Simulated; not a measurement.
Geometry relaxation, with input and output: CrCuO₂ (part 1 of 2)

CrCuO₂ (4 atoms in the cell), computed with DFT PBE+U, scalar-relativistic, plane waves, PAW, Ueff = 1.7 eV on Cr d; Ueff = 4 eV on Cu d, spin-polarised.

The structure derives from an entry of the Crystallography Open Database. Figures and captions count atoms from 1; the log counts them from 0 in places.

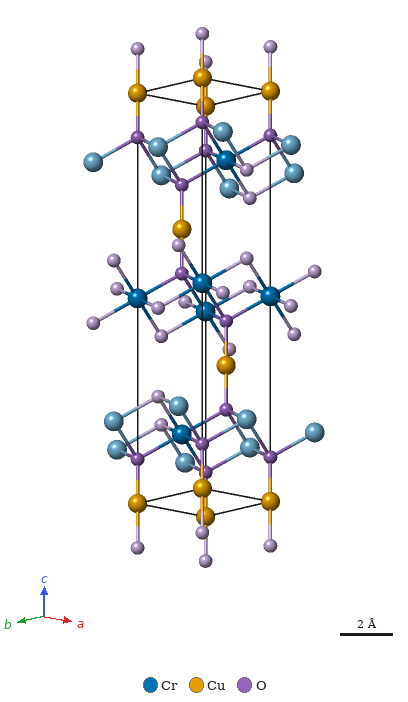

Figure 1. The starting structure (ball-and-stick view of the cell 3 times as large as that of the calculation, set on its symmetry axes, seen at an oblique angle; neighbours outside the cell are drawn fainter). An atom can appear more than once, as a periodic image. Near neighbours in the periodic cell (some may lie outside the picture): Cr has 6 O at 1.99 Å; Cu has 2 O at 1.85 Å; O has 3 Cr at 1.99 Å and 1 Cu at 1.85 Å.

**Results in brief**

- outcome: converged
- space group (tolerance 0.01 Å): R-3m (166)
- electrons treated: 45
- free energy: −11136.9875 eV
- Fermi energy: 12.075 eV
- gap on the k-point mesh: 1.71 eV
- net moment of the cell: 3.00 μB
- integrated absolute moment: 3.11 μB
- pressure: 6.53 GPa
- final volume: 43.64 Å³
- largest force (length of the vector) at the end: 0.002 eV/Å
- final cell: a = 5.971 Å, b = 5.971 Å, c = 5.971 Å, α = 28.78°, β = 28.78°, γ = 28.78°
- hardware: 4 threads of AMD EPYC (Zen 5), 16 GiB of memory available, shared host
- wall time: 7.3 s (CPU time 27 s)
- peak memory: 0.72 GiB

**Notes**

The cell is under a pressure of 6.5 GPa at this level, so it is not at its volume of zero pressure.

**The input**
```yaml
crystal:
  lattice:
    - [1.4867005117, 0.8583469407, 5.7000019085]
    - [-1.4867005117, 0.8583469407, 5.7000019085]
    - [0.0, -1.7166938813, 5.7000019085]
  atoms:
    - { symbol: Cr, position: [0.5, 0.5, 0.5], spin: 2.69 }
    - { symbol: Cu, position: [0.0, 0.0, 0.0], spin: 0.05 }
    - { symbol: O, position: [0.10792, 0.10792, 0.10792] }
    - { symbol: O, position: [0.89208, 0.89208, 0.89208] }
basis:
  ecutwfc: 420
  ecutrho_ratio: 4
kpoints:
  mp_grid: { grid: [10, 10, 10] }
hamiltonian:
  xc: pbe
  hubbard:
    sites:
      - { species: Cr, l: d, u_eff: 1.7 }
      - { species: Cu, l: d, u_eff: 4.0 }
scf:
  occupations: { method: gaussian, width: 0.05 }
  lower_state_search: "off"
output:
  forces: true
  stress: true
  eigenvalues: true
  populations: true
magnetization:
  spin_polarized: true
relax:
  f_tol: 0.02
  max_steps: 40
  cell: { stress_tol: 0.2, fix: [volume] }
checkpoint:
  read: start.run
  write: ck
  compress: false
  write_wavefunctions: false
  write_every: 100000
```

Run as:
```bash
dft run input.yaml --threads 4 --pin off --max-ram 9216MiB --backend cpu --events-out ev --progress --plain --runs-dir out
```

**Output**
```
Warning: checkpoint.read: spin seed differs: saved 490a91122bdc…, current d735b2ab4023…; the loaded state replaces the seed-built initial guess (but the starting_ns of a DFT+U solve that opens without the state's occupation matrices), so the run may converge into the producing seed's basin, or, where the symmetry group that follows from this deck's starting moments and starting_ns does not hold the saved magnetisation, lose that magnetisation at its first build. Where atoms have moved since the state was saved, this difference can also decide whether moments are moved with them. A self-consistent run of this deck without the state starts from its starting moments and, under a DFT+U term, its starting_ns
basis.fft_grid_basis auto: the FFT boxes are laid along the combinations [[1, 0, -1], [0, 1, -1], [0, 0, 1]] of the cell's own vectors, 2.973, 2.973 and 5.953 Å long. The dense box has 20×20×40 points. Along the cell's own vectors, as sized, it would have 40×40×40, 4.00 times as many. Of the 12 symmetry operations that the crystal satisfies within crystal.symmetry.tolerance (time reversal apart; of a slab, those that keep its plane) the dense box along the cell's own vectors carries 12, and the one as laid loses 8 of those. basis.fft_grid_basis: typed keeps the cell's own vectors: state it where this run's energies or levels are differenced outside the engine with another run's, or held beside a run that keeps those vectors.
Cr: projections on atomic orbitals take those of the free atom [Ne] 3s2 3p6 3d5 4s1, of charge +0.00 (hamiltonian.pseudopotentials.projection_atoms); the dataset's partial waves leave at most 7.0e-7 of an orbital's norm unspanned inside its sphere
Cu: projections on atomic orbitals take those of the free atom [Ne] 3s2 3p6 3d10 4s1, of charge +0.00 (hamiltonian.pseudopotentials.projection_atoms); the dataset's partial waves leave at most 2.0e-6 of an orbital's norm unspanned inside its sphere
O: projections on atomic orbitals take those of the free atom [He] 2s2 2p4, of charge +0.00 (hamiltonian.pseudopotentials.projection_atoms); the dataset's partial waves leave at most 1.9e-8 of an orbital's norm unspanned inside its sphere
Engine: dft, x86_64-unknown-linux-gnu
Pseudopotentials: kind: paw
Pseudopotential: Cr, paw, valence charge 14, recommended cutoff 420 eV (normal), Cr.paw
Pseudopotential: Cu, paw, valence charge 19, recommended cutoff 420 eV (normal), Cu.paw
Pseudopotential: O, paw, valence charge 6, recommended cutoff 420 eV (normal), O.paw
Functional definition: PBE
  parameter kappa = 0.804
  parameter beta = 0.06672455060314922
  exchange = pbe_x(kappa = kappa, mu = beta*pi^2/3)
  correlation = pbe_c(beta = beta)
Crystal: 4 atoms, lattice volume = 43.643 Å³
Basis set: ecut = 420 eV, 817 PW (Γ), FFT grids on a1−a3, a2−a3, a3, exchange–correlation on 40×40×80 points (8 copies of the dense FFT grid, shifted against one another)
Bands: 29, of which v1, the nominal top of the filled ones, is band 23 counted from 1 (22 counted from 0)
Symmetry: 12 space group operations
Space group: R-3m (ITA 166), of the structure as read, at distance tolerance 3.5e-5 Å
Magnetic group: BNS 166.97 (UNI 1327), of the structure as read, at distance tolerance 3.5e-5 Å
k-points: 116 of 1000
Non-local potential: Cr, projectors of the file, l = 0: 3, l = 1: 2, l = 2: 3, l = 3: 1
Non-local potential: Cu, projectors of the file, l = 0: 3, l = 1: 2, l = 2: 3, l = 3: 1
Non-local potential: O, projectors of the file, l = 0: 2, l = 1: 2, l = 2: 1
PAW form: soft (Blöchl's): semilocal exchange-correlation on the pseudo side does not see the compensation charge
PAW one-centre angular grid: Cr, 590 points (default); XC on 64 Gauss nodes
PAW one-centre angular grid: Cu, 590 points (default); XC on 64 Gauss nodes
PAW one-centre angular grid: O, 110 points (default); XC on 64 Gauss nodes
Initial density: read from a saved state, or passed on in memory by an earlier SCF of this step, an earlier step, the calling program or the single point that the run made first
Stability of the state it starts from, as read at its close in the collinear treatment: not read negative (Ritz values of 1 − χ₀K, real part plus size of imaginary part, from 0.92 to 3.2, by its mixing steps under the symmetry group of the SCF that read it); its run was given moments
Starting moments: Σ|m| = 2.74 μB on 2 of 4 sites; this step starts from the density that it was given
Initial wavefunctions: pseudopotential atomic-orbital guess
Functional: x = pbe(κ = 0.804, μ = 0.2195149727645171), c = pbe(β = 0.06672455060314922)
iter 1 solved again at ethr=4.29e-8 eV; its pass at ethr=3.10e-3 eV (dr2=1.93e-5 eV) is discarded
SCF iter   1: F=—  HF=-11136.984808 eV  |F-HF|=—  |Δ(HF+E_count)|=         —  Δρ=5.83e-6 (↑5.83e-6 ↓5.67e-6)  dr2=4.11e-9  dr2_m=1.18e-8  M=3.000 μB ∫|m|=3.106 μB  β_m=0.30  ethr=4.29e-8  ⟨swp⟩=3.0  Hψ=41673  notcnv=0
preconditioner: auto → none  [insulator: Δε(μ)=1.714 eV  Ē_g=10.893 eV  σ=0.050 eV  W_gap=1.00  n_scr=16 (ndim 8)  ℏωp=30.3 eV  f_vac=0.013  D(μ)=0.00/eV (n_scr^D=0)  ε∞_Penn≈8.7]
SCF iter   2: F=-11136.984808 eV  HF=-11136.984808 eV  |F-HF|=2.35e-9  |Δ(HF+E_count)|=   2.74e-9  Δρ=4.94e-6 (↑4.94e-6 ↓3.89e-6)  dr2=1.10e-9  dr2_m=7.49e-9  M=3.000 μB ∫|m|=3.106 μB  ethr=9.14e-12  ⟨swp⟩=5.2  Hψ=22137  notcnv=0
SCF 1 converged in 2 iterations: F = -11136.984808 eV  dr2 = 1.10e-9
  greatest PAW one-centre occupation: 1.000 electrons in one spin orbital (limit 2), on the Cu atom at site 1 (counted from 0), in its partial waves of l = 0
relax step   1: F+E_penalty+E_count = -11136.98480842 eV  Δ(F+E_penalty+E_count) = +0.000e0 eV  max|allowed force component| = 2.404e-1 eV/Å  Δτ_max = 0.0000 Å  P = +6.613 GPa  Ω = 43.643 Å³  fix = [volume]  reactions: volume +6.613 GPa  (2 SCF iters, dr2 threshold 1.00e-7 eV, accepted)
Initial density: handed on by an earlier stage of this run
Initial wavefunctions: those handed on with the density
iter 1 solved again at ethr=7.50e-8 eV; its pass at ethr=3.10e-3 eV (dr2=3.37e-5 eV) is discarded
SCF iter   1: F=—  HF=-11136.986472 eV  |F-HF|=—  |Δ(HF+E_count)|=         —  Δρ=2.50e-4 (↑2.50e-4 ↓2.17e-4)  dr2=3.48e-5  dr2_m=3.57e-6  M=3.000 μB ∫|m|=3.105 μB  β_m=0.30  ethr=7.50e-8  ⟨swp⟩=2.0  Hψ=29340  notcnv=0
preconditioner: auto → none  [insulator: Δε(μ)=1.714 eV  Ē_g=10.894 eV  σ=0.050 eV  W_gap=1.00  n_scr=16 (ndim 8)  ℏωp=30.3 eV  f_vac=0.013  D(μ)=0.00/eV (n_scr^D=0)  ε∞_Penn≈8.7]
SCF iter   2: F=—  HF=-11136.986473 eV  |F-HF|=—  |Δ(HF+E_count)|=   8.62e-7  Δρ=1.16e-4 (↑1.16e-4 ↓1.11e-4)  dr2=4.06e-6  dr2_m=1.96e-6  M=3.000 μB ∫|m|=3.105 μB  β_m=0.31  ethr=7.50e-8  ⟨swp⟩=2.2  Hψ=9274  notcnv=0
SCF iter   3: F=—  HF=-11136.986474 eV  |F-HF|=—  |Δ(HF+E_count)|=   1.35e-6  Δρ=1.12e-4 (↑1.12e-4 ↓8.82e-5)  dr2=4.54e-6  dr2_m=1.14e-6  M=3.000 μB ∫|m|=3.105 μB  β_m=0.39  ethr=9.03e-9  ⟨swp⟩=2.0  Hψ=11861  notcnv=0
SCF iter   4: F=—  HF=-11136.986476 eV  |F-HF|=—  |Δ(HF+E_count)|=   2.19e-6  Δρ=3.33e-5 (↑2.38e-5 ↓3.33e-5)  dr2=1.25e-6  dr2_m=4.49e-8  M=3.000 μB ∫|m|=3.105 μB  β_m=0.31  ethr=9.03e-9  ⟨swp⟩=2.3  Hψ=10108  notcnv=0
SCF iter   5: F=-11136.986476 eV  HF=-11136.986476 eV  |F-HF|=1.84e-8  |Δ(HF+E_count)|=   1.83e-7  Δρ=1.27e-5 (↑1.27e-5 ↓9.40e-6)  dr2=2.64e-8  dr2_m=4.09e-8  M=3.000 μB ∫|m|=3.105 μB  ethr=8.89e-10  ⟨swp⟩=2.2  Hψ=20637  notcnv=0
SCF 2 converged in 5 iterations: F = -11136.986476 eV  dr2 = 2.64e-8
relax step   2: F+E_penalty+E_count = -11136.98647611 eV  Δ(F+E_penalty+E_count) = -1.668e-3 eV  max|allowed force component| = 1.408e-1 eV/Å  Δτ_max = 0.0028 Å  P = +6.607 GPa  Ω = 43.643 Å³  energy of the carried Pulay correction = -2.882e-17 eV  fix = [volume]  reactions: volume +6.607 GPa  (5 SCF iters, dr2 threshold 4.00e-7 eV, accepted)
iter 1 solved again at ethr=1.87e-7 eV; its pass at ethr=3.10e-3 eV (dr2=8.42e-5 eV) is discarded
SCF iter   1: F=—  HF=-11136.987521 eV  |F-HF|=—  |Δ(HF+E_count)|=         —  Δρ=3.94e-4 (↑3.94e-4 ↓3.46e-4)  dr2=8.62e-5  dr2_m=1.14e-5  M=3.000 μB ∫|m|=3.103 μB  β_m=0.30  ethr=1.87e-7  ⟨swp⟩=2.0  Hψ=29848  notcnv=0
preconditioner: auto → none  [insulator: Δε(μ)=1.709 eV  Ē_g=10.894 eV  σ=0.050 eV  W_gap=1.00  n_scr=16 (ndim 8)  ℏωp=30.3 eV  f_vac=0.013  D(μ)=0.00/eV (n_scr^D=0)  ε∞_Penn≈8.7]
SCF iter   2: F=—  HF=-11136.987526 eV  |F-HF|=—  |Δ(HF+E_count)|=   5.88e-6  Δρ=2.19e-4 (↑2.19e-4 ↓1.50e-4)  dr2=8.99e-6  dr2_m=6.88e-6  M=3.000 μB ∫|m|=3.103 μB  β_m=0.33  ethr=1.87e-7  ⟨swp⟩=2.0  Hψ=9440  notcnv=0
SCF iter   3: F=—  HF=-11136.987534 eV  |F-HF|=—  |Δ(HF+E_count)|=   7.28e-6  Δρ=1.70e-4 (↑1.70e-4 ↓1.37e-4)  dr2=9.54e-6  dr2_m=3.19e-6  M=3.000 μB ∫|m|=3.103 μB  β_m=0.44  ethr=2.00e-8  ⟨swp⟩=2.0  Hψ=11419  notcnv=0
SCF iter   4: F=—  HF=-11136.987542 eV  |F-HF|=—  |Δ(HF+E_count)|=   8.10e-6  Δρ=4.98e-5 (↑4.23e-5 ↓4.98e-5)  dr2=3.19e-6  dr2_m=9.25e-8  M=3.000 μB ∫|m|=3.103 μB  β_m=0.35  ethr=2.00e-8  ⟨swp⟩=2.0  Hψ=9634  notcnv=0
iter 5 did not close the SCF: its close was put off for a magnetic moment that had not settled (scf_convergence_deferred on its scf_iter line)
SCF iter   5: F=-11136.987541 eV  HF=-11136.987541 eV  |F-HF|=4.50e-8  |Δ(HF+E_count)|=   5.17e-7  Δρ=2.15e-5 (↑2.15e-5 ↓1.41e-5)  dr2=8.08e-8  dr2_m=1.10e-7  M=3.000 μB ∫|m|=3.103 μB  β_m=0.47  ethr=8.89e-10  ⟨swp⟩=2.9  Hψ=23614  notcnv=0
SCF iter   6: F=-11136.987541 eV  HF=-11136.987541 eV  |F-HF|=1.16e-8  |Δ(HF+E_count)|=   1.01e-7  Δρ=8.72e-6 (↑8.72e-6 ↓7.60e-6)  dr2=6.61e-9  dr2_m=2.42e-8  M=3.000 μB ∫|m|=3.103 μB  ethr=1.80e-10  ⟨swp⟩=1.7  Hψ=18464  notcnv=0
SCF 3 converged in 6 iterations: F = -11136.987541 eV  dr2 = 6.61e-9
relax step   3: F+E_penalty+E_count = -11136.98754140 eV  Δ(F+E_penalty+E_count) = -1.065e-3 eV  max|allowed force component| = 1.764e-3 eV/Å  Δτ_max = 0.0034 Å  P = +6.529 GPa  Ω = 43.643 Å³  energy of the carried Pulay correction = -8.646e-17 eV  fix = [volume]  reactions: volume +6.529 GPa  (6 SCF iters, dr2 threshold 4.00e-7 eV, accepted)
Initial wavefunctions: pseudopotential atomic-orbital guess (no wavefunctions were taken with the density)
iter 1 solved again at ethr=4.26e-8 eV; its pass at ethr=3.10e-3 eV (dr2=1.92e-5 eV) is discarded
SCF iter   1: F=—  HF=-11136.987321 eV  |F-HF|=—  |Δ(HF+E_count)|=         —  Δρ=1.09e-4 (↑1.09e-4 ↓8.63e-5)  dr2=3.71e-7  dr2_m=7.72e-8  M=3.000 μB ∫|m|=3.103 μB  β_m=0.30  ethr=4.26e-8  ⟨swp⟩=3.0  Hψ=41664  notcnv=0
preconditioner: auto → none  [insulator: Δε(μ)=1.709 eV  Ē_g=10.892 eV  σ=0.050 eV  W_gap=1.00  n_scr=16 (ndim 8)  ℏωp=30.3 eV  f_vac=0.013  D(μ)=0.00/eV (n_scr^D=0)  ε∞_Penn≈8.7]
SCF iter   2: F=—  HF=-11136.987404 eV  |F-HF|=—  |Δ(HF+E_count)|=   8.26e-5  Δρ=7.64e-5 (↑7.64e-5 ↓6.04e-5)  dr2=1.81e-7  dr2_m=4.18e-8  M=3.000 μB ∫|m|=3.103 μB  β_m=0.65  ethr=8.24e-10  ⟨swp⟩=1.0  Hψ=6739  notcnv=0
SCF iter   3: F=—  HF=-11136.987481 eV  |F-HF|=—  |Δ(HF+E_count)|=   7.72e-5  Δρ=4.20e-6 (↑3.97e-6 ↓4.20e-6)  dr2=3.40e-8  dr2_m=7.37e-10  M=3.000 μB ∫|m|=3.103 μB  β_m=0.48  ethr=4.03e-10  ⟨swp⟩=2.0  Hψ=9450  notcnv=0
SCF iter   4: F=—  HF=-11136.987481 eV  |F-HF|=—  |Δ(HF+E_count)|=   1.61e-8  Δρ=2.30e-6 (↑2.30e-6 ↓1.90e-6)  dr2=1.33e-9  dr2_m=1.05e-9  M=3.000 μB ∫|m|=3.103 μB  β_m=0.62  ethr=7.56e-11  ⟨swp⟩=2.4  Hψ=9372  notcnv=0
SCF iter   5: F=—  HF=-11136.987481 eV  |F-HF|=—  |Δ(HF+E_count)|=   9.36e-9  Δρ=1.54e-6 (↑1.54e-6 ↓1.04e-6)  dr2=1.06e-9  dr2_m=3.13e-10  M=3.000 μB ∫|m|=3.103 μB  β_m=0.58  ethr=1.42e-12  ⟨swp⟩=4.0  Hψ=20635  notcnv=0
SCF iter   6: F=-11136.987481 eV  HF=-11136.987481 eV  |F-HF|=1.43e-9  |Δ(HF+E_count)|=  2.36e-10  Δρ=9.41e-7 (↑5.84e-7 ↓9.41e-7)  dr2=4.30e-10  dr2_m=5.80e-11  M=3.000 μB ∫|m|=3.103 μB  ethr=1.42e-12  ⟨swp⟩=2.0  Hψ=23072  notcnv=0
SCF 4 converged in 6 iterations: F = -11136.987481 eV  dr2 = 4.30e-10
relax step   4: F+E_penalty+E_count = -11136.98748085 eV  Δ(F+E_penalty+E_count) = +6.055e-5 eV  max|allowed force component| = 1.878e-3 eV/Å  Δτ_max = 0.0000 Å  P = +6.531 GPa  Ω = 43.643 Å³  fix = [volume]  reactions: volume +6.531 GPa  stress off target by 5.61e-2 GPa on what of the cell is left free  SCF on the basis re-selected at this cell (its energy is not comparable with the rows above)  (6 SCF iters)
```
